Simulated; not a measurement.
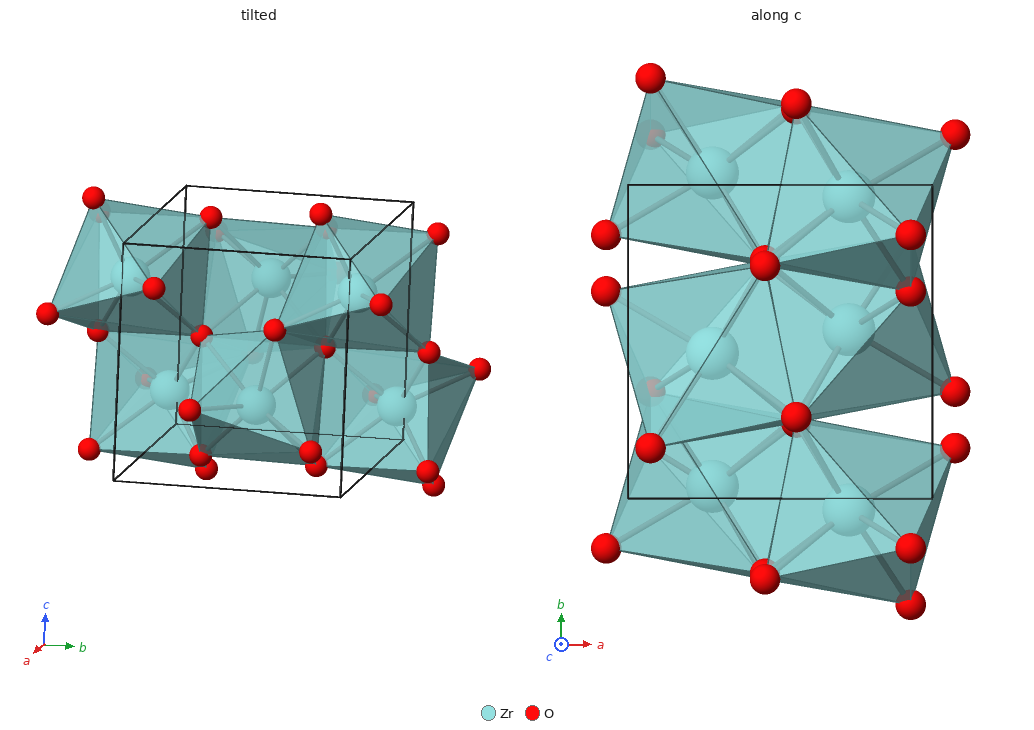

Polyhedral representation of a periodic structure, projected slightly off an axis and along the c axis. The frame is the conventional unit cell; atoms at its boundary are shown with their periodic copies. A few atoms beyond the faces are included. Cell: a = 5.10 Å, b = 5.18 Å, c = 5.26 Å, α = 90.00°, β = 99.05°, γ = 90.00°.

Provenance: a measured structure from the Crystallography Open Database, scaled to 98.5 % of the listed volume; not relaxed. It was run through an electronic-structure code as a DFT input.

### What is this?

The solid is ZrO$_{2}$. Space group: P2_1/c (No. 14). Lattice: primitive monoclinic. In the cell are 4 Zr, 8 O, which makes 4 formula units. The neighbours of Zr are seven O at about 2.0 to 2.2 Å. O takes two kinds of site: 4e with three Zr at about 2.0 to 2.2 Å; 4e with four Zr in a distorted tetrahedral arrangement at about 2.1 to 2.2 Å. Some metal-metal contacts may not be counted. The bonds build a three-dimensional framework.

Level of theory and settings: DFT, PAW plane waves, r2SCAN, plane-wave cutoff 500 eV, k-points on a 5×5×5 grid, Gaussian smearing of 0.086 eV, no spin polarisation.

### What is the band gap, if any?

An insulator at this level, with a gap of 4.28 eV on the k-mesh.

### State the Bader charges by element.

Zr +2.68 e; O -1.37 to -1.32 e.

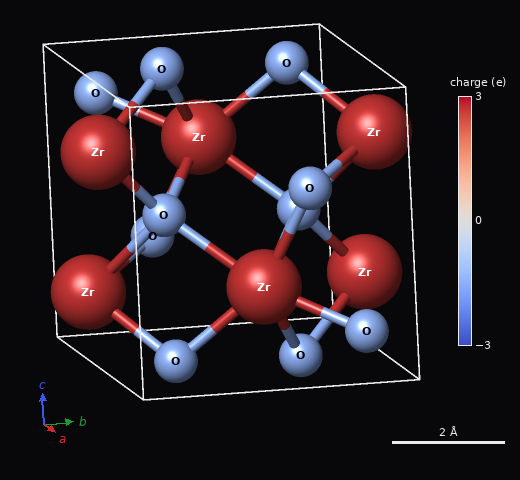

The atoms coloured by those charges. The run's cell of 12 atoms is drawn.

### Is the structure in equilibrium?

No. The largest force is 0.24 eV/Å, on Zr. The pressure is 7.4 GPa, so the cell would expand.

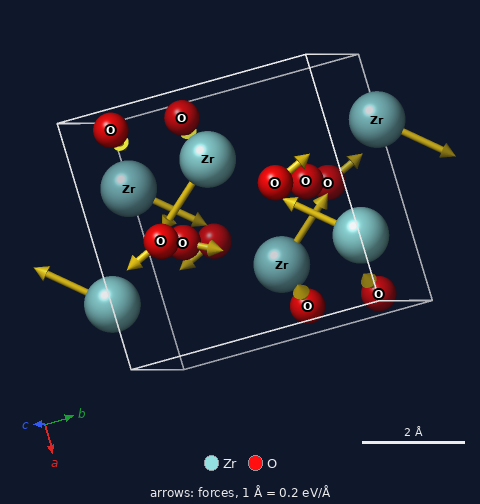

The forces as arrows. The run's cell of 12 atoms is drawn.

Timing: the run behind this (12 atoms in its input) needed 3.9 min of wall time on one thread (processor not recorded). The program was a development build.
